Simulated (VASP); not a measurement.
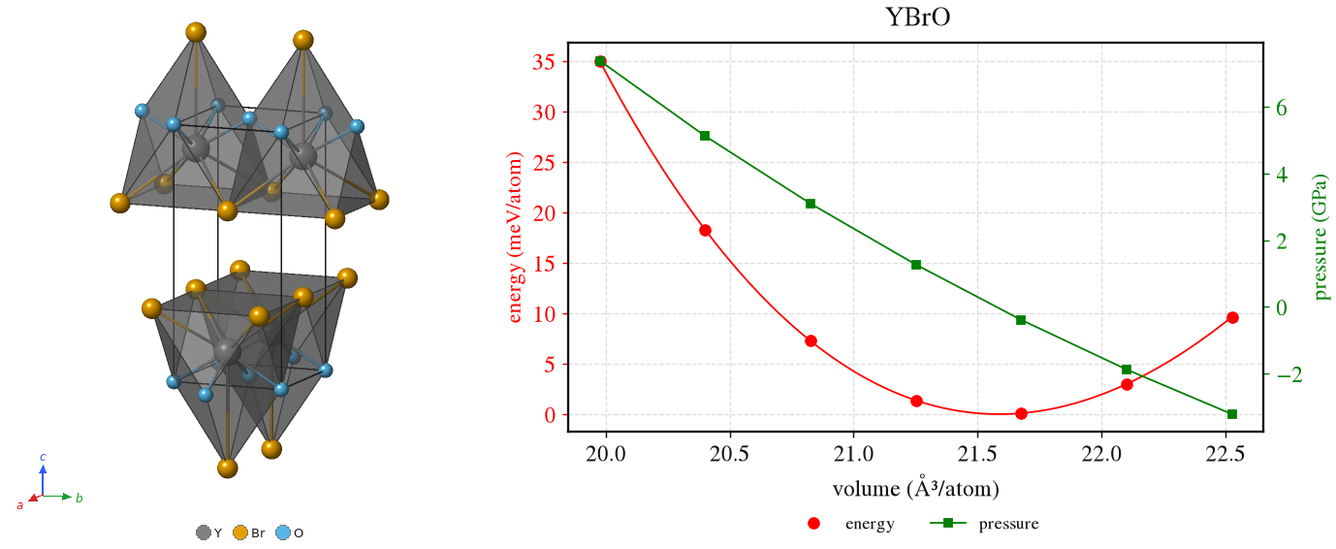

Plotted: energy and pressure against volume for YBrO, space group P4/nmm (No. 129). The conventional cell is drawn beside the plot.

Cell as given: a = 3.841 Å, b = 3.841 Å, c = 8.643 Å, α = 90.00°, β = 90.00°, γ = 90.00°; 6 atoms.

Calculation (VASP 6.6.1): plane-wave DFT, no spin polarisation; energies at scaled volumes of the given cell, shape and fractions fixed, counted from the fit's minimum, third-order Birch-Murnaghan fit. Level: PBE.

- k mesh: 7×7×3
- occupations: Fermi–Dirac
- smearing width: 0.05 eV
- potentials: VASP PAW PBE potentials, recommended
- wave cutoff: 520 eV

Question: How stiff is the solid, and where is its volume at rest?

Answer: A third-order Birch–Murnaghan fit gives V0 = 21.59 Å³/atom, B0 = 81.5 GPa and B′ = 4.2.

Question: How does the pressure vary with volume?

Answer: It falls from 7.39 GPa at volume 19.98 Å³/atom to −3.22 GPa at 22.53 Å³/atom, and changes sign near 21.58 Å³/atom.

Caveats: shape and atomic fractions are frozen while scaling, which makes layered, chain and framework solids too stiff.

Wall time of the runs with 6 atoms in the input: PBE single point, 55 s; PBE equation of state (7 runs), 47 s to 6.4 min each. They ran on one MPI rank of Intel Xeon 6975P-C (Granite Rapids). Launch command: `mpirun -np 1 vasp_std > vasp.out`. This isn't a like-for-like benchmark. The hosts were shared with other jobs.
